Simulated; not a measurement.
A periodic structure is given below.

```xyz
2
Lattice="2.9198 0.0000 0.0000 0.0000 2.9198 0.0000 0.0000 0.0000 3.4444" Properties=species:S:1:pos:R:3 pbc="T T T"
Ta    1.4599    1.4599    1.6206
Ru    0.0000    0.0000    0.1016
```

Q: What would you see if this were drawn?

A: The formula is TaRu. The structure has P4mm (No. 99) symmetry and a primitive tetragonal lattice. Cell content 1 Ta, 1 Ru; Z = 1.

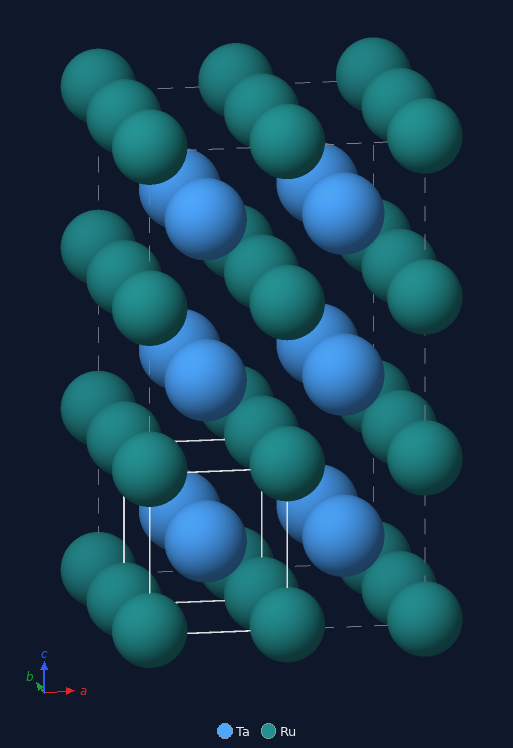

Spheres-only representation of a periodic structure, projected slightly off an axis. A 2×2×3 array of cells is drawn; the conventional unit cell has the solid edges.

The model was built from a structure as deposited in the Crystallography Open Database. The cell was then strained or its atoms displaced on purpose. It went into a calculation with the program.

At this level of theory the cell isn't at rest (compressed, at 21 GPa and force components up to 1.7 eV/Å), so its distances can differ from those at equilibrium, the more so the softer the solid.

The PBEsol single point behind this (2 atoms in its input) took 26 s (wall time) on one thread (processor not recorded). Command: `dft run input.yaml --threads 1 --pin off --max-ram 1331MiB --backend cpu --events-out ev --progress --plain --runs-dir out`. The program was a development build.
